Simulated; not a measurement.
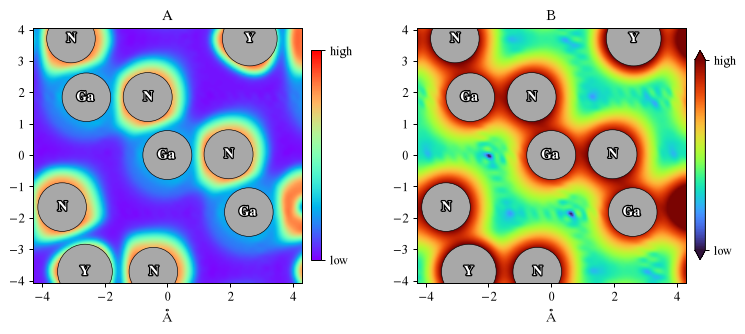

YGa₁₅N₁₆ (cell with a defect): 2 fields on the (100) plane of the calculation cell, with unlabelled colour scales. Grey discs cover the atomic cores.

Method: DFT PBE, scalar-relativistic, plane waves, PAW.

> The panels show electron localisation function and valence pseudo-density in some order. Assign them.

Panel A: electron localisation function. Panel B: valence pseudo-density. From the grid: Ga–N (1.95 Å): the density is about 0.77 e/Å³ at the midpoint; the ELF peaks at about 0.85 in the valence shell of N, 0.7 Å from its nucleus, and is about 0.50 at the midpoint. Y–N (2.18 Å): ρ is about 0.61 e/Å³ halfway; the ELF peaks at about 0.85 in the valence shell of N, 0.6 Å from its nucleus, and drops to about 0.25 between the two atoms (a largely ionic contact).

Run time: the PBE relaxation behind this (32 atoms in its input) took 58 s (wall time) on 4 threads of Arm Neoverse V1, with a peak memory of 1.4 GiB. The host was shared, so the time is rough. The program was a development build.
